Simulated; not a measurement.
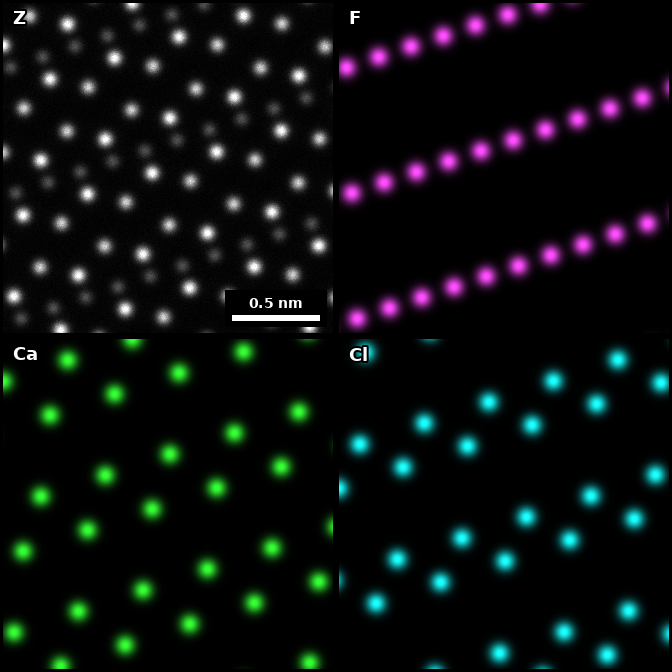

A crystal along [100]. Panel Z: Simulated incoherent Z contrast: every atom adds Z^1.6 spread by a probe of 0.64 Å full width; channelling and multiple scattering are left out. The probe carries 15 % of its weight in a tail 2.5 times as wide. Shot noise was added. The other panels are simulated element maps (the number of atoms of one element along the beam, blurred by 0.9 Å; each on its own scale, no channelling).

Question: Describe the distribution of the elements over the columns.

Answer: The projected cell (3.91 × 6.96 Å, 90°) holds 6 columns: 2 of Ca, 2 of Cl and 2 of F. No column is shared by two of the mapped elements. The brightest columns of the Z-contrast image hold Ca.

The crystal is CaClF (P4/nmm, No. 129). Structure: coordinates from a relaxation with DFT, PAW plane waves, pbe.

Run time: the run behind this (6 atoms in its input) needed 36 s of wall time on 2 threads of Arm Neoverse V1. The host was shared with other jobs. The program was a development build.
